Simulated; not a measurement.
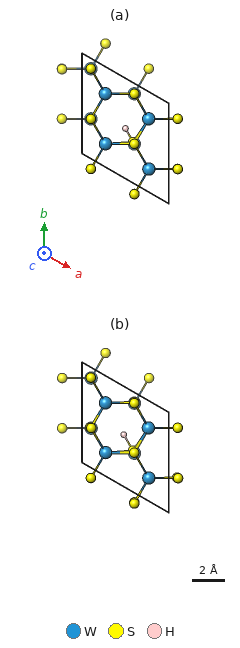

The structure of a defect cell of composition HW$_{8}$S$_{16}$ (cell charge −1) before (top) and after (bottom) a relaxation, at one scale.

The picture is a ball-and-stick view of the cell of the calculation (origin shifted), seen along the c axis.

The calculation used an electronic-structure code, DFT PBE+D3(BJ), scalar-relativistic, plane waves, PAW; settings changed.

Input file:
```yaml
crystal:
  lattice:
    - [3.1541397672, -5.463130331, 0.0]
    - [-6.3082795344, 0.0, 0.0]
    - [0.0, 0.0, -12.1450302921]
  atoms:
    - { symbol: W, position: [0.1646371998, 0.3347552192, 0.2472422308] }
    - { symbol: W, position: [0.6653236109, 0.3342004125, 0.2464599833] }
    - { symbol: W, position: [0.1646630985, 0.8349401612, 0.2470999339] }
    - { symbol: W, position: [0.6648898854, 0.8349819905, 0.2472429663] }
    - { symbol: W, position: [0.3300317164, 0.1678393848, 0.7494105902] }
    - { symbol: W, position: [0.83131625, 0.1689276689, 0.750133227] }
    - { symbol: W, position: [0.3322292539, 0.6682517331, 0.7524170466] }
    - { symbol: W, position: [0.8324250249, 0.6700878757, 0.7493785728] }
    - { symbol: S, position: [0.1658065478, 0.334848403, 0.8803318272] }
    - { symbol: S, position: [0.6645505735, 0.3355033094, 0.8794660787] }
    - { symbol: S, position: [0.1647167184, 0.8355159748, 0.8795377367] }
    - { symbol: S, position: [0.6656251328, 0.8344217786, 0.8803175428] }
    - { symbol: S, position: [0.3324321306, 0.1628717077, 0.3748993815] }
    - { symbol: S, position: [0.833362431, 0.1669595494, 0.3764615376] }
    - { symbol: S, position: [0.3312812984, 0.6684263435, 0.3770199012] }
    - { symbol: S, position: [0.8345859208, 0.6698672847, 0.3750550685] }
    - { symbol: S, position: [0.1671056706, 0.3378807751, 0.6184197539] }
    - { symbol: S, position: [0.6647011797, 0.3351852326, 0.619974305] }
    - { symbol: S, position: [0.1512914376, 0.8474841745, 0.6162416373] }
    - { symbol: S, position: [0.6619774686, 0.8342622481, 0.6211346914] }
    - { symbol: S, position: [0.3313814063, 0.1681055829, 0.1173379385] }
    - { symbol: S, position: [0.8319273916, 0.1676813164, 0.1172103829] }
    - { symbol: S, position: [0.3313745632, 0.6682648239, 0.117521408] }
    - { symbol: S, position: [0.8314780842, 0.6681339847, 0.1173439018] }
    - { symbol: H, position: [0.0630683738, -0.0619252053, 0.5291112537] }
  host:
    lattice:
      - [3.1541397672, 0.0, 0.0]
      - [-1.5770698836, 2.7315651655, 0.0]
      - [0.0, 0.0, 12.1450302921]
    atoms:
      - { symbol: W, position: [0.3333333333, 0.6666666667, 0.7501964938] }
      - { symbol: W, position: [0.6666666667, 0.3333333333, 0.2498035062] }
      - { symbol: S, position: [0.3333333333, 0.6666666667, 0.1201425056] }
      - { symbol: S, position: [0.6666666667, 0.3333333333, 0.6205429627] }
      - { symbol: S, position: [0.3333333333, 0.6666666667, 0.3794570373] }
      - { symbol: S, position: [0.6666666667, 0.3333333333, 0.8798574944] }
total_charge: -1
basis:
  ecutwfc: 420
  xc_grid: 2
kpoints:
  mp_grid: { grid: [3, 3, 2], shift: [0.0, 0.0, 0.5] }
hamiltonian:
  xc: pbe
  dispersion: d3bj
scf:
  occupations: { method: gaussian, width: 0.01 }
  n_extra_bands: 2
output:
  forces: true
  eigenvalues: true
relax:
  adjacent_minimum: "off"
  f_tol: 0.025
  max_steps: 45
```

Launched with:
```bash
dft run input.yaml --threads 4 --pin off --max-ram 10240MiB --backend cpu --events-out ev --progress --plain --runs-dir out
```

**Describe what moved and what it gained.**

The largest move is that of H25, 0.21 Å along [−1 1 0]. By element the largest moves are H 0.21 Å, S 0.10 Å, W 0.04 Å. The lattice vectors keep their values. Among the contacts that change: W7–S19 2.570 → 2.680 Å, S19–H25 1.440 → 1.509 Å, W8–S19 2.379 → 2.420 Å, W5–W8 3.139 → 3.101 Å. Bond angles that change, for instance: W7–S19–H25 172.7° → 177.5°, W5–S19–H25 105.9° → 102.0°, W5–S19–W7 79.1° → 76.1°. The energy falls by 0.161 eV per cell of the calculation in 4 geometry steps. Largest force component: 0.83 eV/Å at the start, 0.024 eV/Å at the end.

Limits of the set-up: the periodic images lie only 6.3 Å apart, so the values are limited by the cell's size; the cell is charged, on a uniform background, and energies carry no finite-size correction.

The run behind this (25 atoms in its input) took 1.8 min of wall time on 4 threads of Arm Neoverse V2, with a peak memory of 1.3 GiB. The machine was shared with other jobs. The program was a development build.
